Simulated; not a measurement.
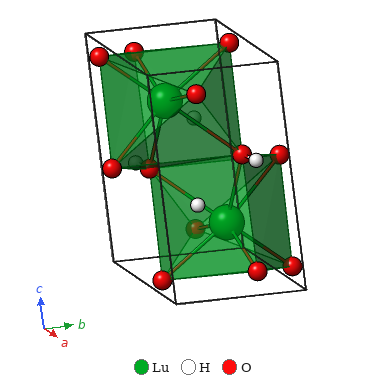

Shown here is a polyhedral view of the crystal, taken slightly off an axis. The lines enclose the conventional unit cell; boundary atoms appear with their images. Some atoms of the next cells are drawn as well.

LuHO$_{2}$, space group P2_1/m (No. 11), a = 4.247 Å, b = 3.540 Å, c = 5.830 Å, α = 90.00°, β = 109.42°, γ = 90.00°. The structure was taken from a structure listed in the Materials Project. Earlier steps of the study, as a rule a relaxation of our own, may have changed the cell and positions, so they can lie some per cent off the listed ones. It went into a calculation with the program.

This one geometry was computed with an electronic-structure code (DFT, plane waves, PAW) at five levels of theory: HSE06, PBE, r2SCAN, PBE with spin-orbit coupling and PBE0. It was relaxed beforehand with r2SCAN.

Which level gives the highest pressure at this volume, and what does that say about its equilibrium volume?

Answer. Highest: PBE (4.5 GPa) and PBE with spin-orbit coupling (4.3 GPa), which points to the largest equilibrium volume. Lowest, with the smallest volume: r2SCAN (0.0 GPa). Levels within 0.5 GPa of each other can't be told apart.

How does the band gap change with the level of theory?

Answer. PBE with spin-orbit coupling: a gap of 3.83 eV, indirect, though the smallest direct gap is only 1 meV larger; PBE: a gap of 3.89 eV, indirect, though the smallest direct gap is only 7 meV larger; r2SCAN: a gap of 4.43 eV, indirect, though the smallest direct gap is only 4 meV larger; HSE06: a gap of 5.59 eV, indirect; PBE0: a gap of 6.31 eV, indirect.

Collect the results in a table.

Answer.
| level | cutoff (eV) | k-mesh of the run's cell | gap (eV) | pressure (GPa) |
| --- | --- | --- | --- | --- |
| HSE06 | 420 | 4×4×4 | 5.59 | 1.3 |
| PBE | 420 | 6×8×6 | 3.89 | 4.5 |
| r2SCAN | 500 | 6×8×6 | 4.43 | 0.0 |
| PBE with spin-orbit coupling | 420 | 6×8×6 | 3.83 | 4.3 |
| PBE0 | 420 | 4×4×4 | 6.31 | 1.3 |

Gaps are taken on the k-mesh, the band path or extra points of each run.

Time and hardware: 5 timed runs behind this (inputs of 8 atoms) needed 18 s to 2.2 min of wall time each (median 95 s), on 4 threads of Arm Neoverse V2. Among them: PBE band structure, 18 s; r2SCAN single point, 30 s; PBE0 single point, 95 s; HSE06 single point, 1.7 min. Launch command: `dft run input.yaml --threads 4 --pin off --max-ram 5529MiB --backend cpu --events-out ev --progress --plain --runs-dir out`. The times give a sense of scale, and aren't a controlled comparison. The hosts were shared with other jobs. The program was a development build.
